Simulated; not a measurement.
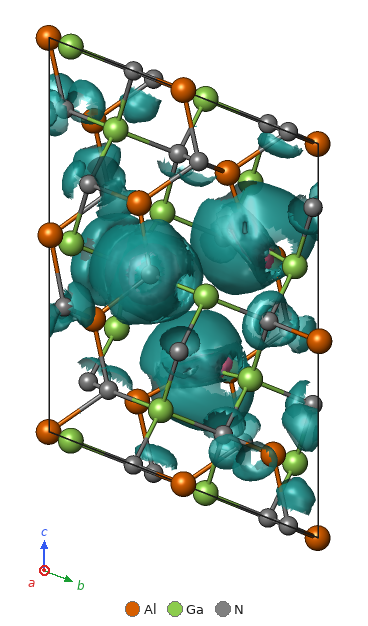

The picture shows: An aluminium vacancy in AlGaN2 (48-site supercell, charge −1 at the neutral defect's positions). Change of density from the neutral defect, for each electron added, positive where density is gained: teal surfaces at +0.004 and pink ones at −0.004 1/Å³, in the supercell (defect at the centre) seen along the a axis (the regions close to the nuclei are left out). Cores are masked to 0.8 Å (Al), 0.8 Å (Ga) and 0.6 Å (N).

Host space group P3m1; k mesh 2×2×2, Gaussian smearing of 0.05 eV; spin-polarised; the charge is compensated by a uniform background, with no correction for the cell's size. The host cell comes from a database of computed structures, not from a measurement. Periodic copies of the defect are only 7.5 Å apart, so its states may overlap. The defect started at one place with small seeded moments; other sites and spin states weren't tried.

Computed with DFT PBE, scalar-relativistic, plane waves, PAW.

Core electrons are frozen (PAW), so the fields are smoothed inside the atomic spheres.

> Where does the charge come from or go?

The map is the change of the whole density, so it holds the host's screening as well as the carrier: about 25 % of it stands above the even share that like atoms far from the site hold, and about 40 % lies on the four atoms within 2.2 Å of the site, out of 47. The largest shares are on three N atoms 2.1 Å from the site (35 % together) and one N atom 2.1 Å from the site (under 10 %). Shares are sums over atomic cells sized by the Bader volumes. The moment goes from 3.0 to 2.0 μB. The moment changes by about one μB, so the electron added is of one spin; this alone doesn't say whether it belongs to the defect or to a host band.

Run times: 3.1 min (charged defect), 7.5 s (perfect supercell) and 3 min (neutral defect), on 4 threads of Intel(R) Xeon(R) Platinum 8488C (Sapphire Rapids) (shared host).
